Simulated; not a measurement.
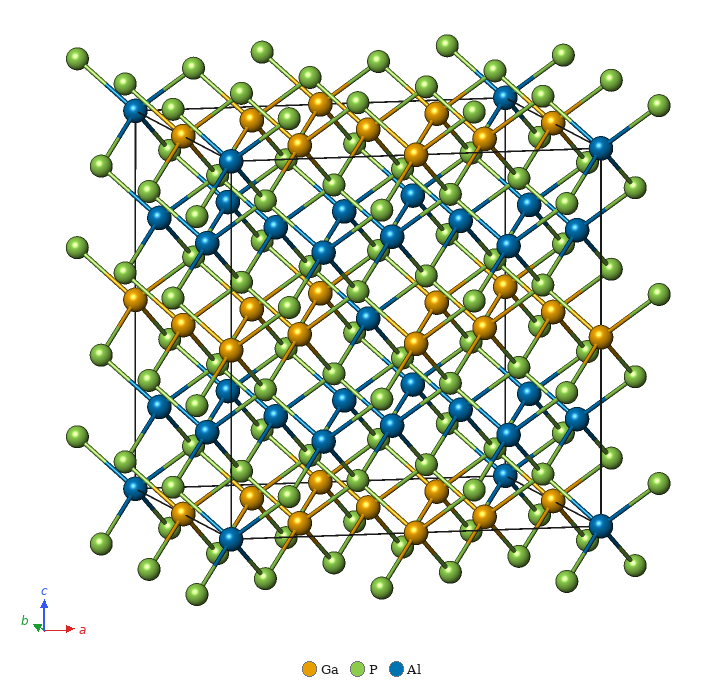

Drawn in the ball-and-stick manner and seen slightly off an axis. The parallelepiped is the drawn cell (a repeat of the simulation cell). A few atoms beyond the faces are included.

Cell dimensions are a = 11.020 Å, b = 11.020 Å, c = 11.004 Å, α = 90.00°, β = 90.00°, γ = 90.00°.

Connected in the drawing: Al–P up to 2.96 Å, Ga–P up to 2.98 Å (cut-off distances).

The composition is Al₉Ga₇P₁₆.

### How many neighbours does Ga have, and of what kind?

Each Ga has four P in a tetrahedral arrangement at about 2.4 Å.

### How is Al coordinated?

Four P in a tetrahedral arrangement at about 2.4 Å.

### What kind of network do the bonds form?

The bonds build a three-dimensional framework.

Origin of the cell: a structure listed in the Materials Project, repeated into a supercell with a point defect put in. The atoms were relaxed in a fixed cell with DFT PBE, scalar-relativistic, plane waves, PAW.

The PBE relaxation behind this (32 atoms in its input) took 54 s of wall time on 4 threads of Intel Xeon Platinum 8488C (Sapphire Rapids), with a peak memory of 1.9 GiB. The host was shared, and the program was a development build.
